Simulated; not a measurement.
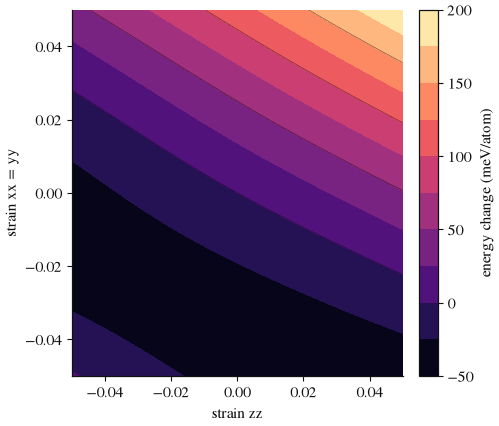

The figure shows the map of the energy change over strain zz and strain xx = yy.

Calculation: biaxial strain in the xy plane and strain along z of a crystal, fractional coordinates fixed, by plane-wave density functional theory with PAW datasets, free energies less that of the undisturbed cell, pressure positive in compression. Level: PBEsol, no spin polarisation.

Q: For which of these solids was it computed?
A. Ag, Im-3m (No. 229), 18.2 Å³/atom
B. P, Pmna (No. 53), 132.5 Å³/atom
C. Pt, Fm-3m (No. 225), 15.0 Å³/atom

A: A, Ag: energy change from −38 meV/atom to 198 meV/atom. The others give: P, energy change from 0 meV/atom to 124 meV/atom; Pt, energy change from 0 meV/atom to 390 meV/atom.

For Ag, limits of the calculation: reference crystal is not relaxed.

For P, limits of the calculation: reference crystal is not relaxed.

For Pt, limits of the calculation: reference crystal is not relaxed.

Time and hardware: 75 of the runs behind this (PBEsol single point) needed 2.7 to 25 s of wall time each (median 15 s), on one thread of various AMD EPYC and Intel Xeon processors. The hosts were shared, so the times are rough. The program was a development build.
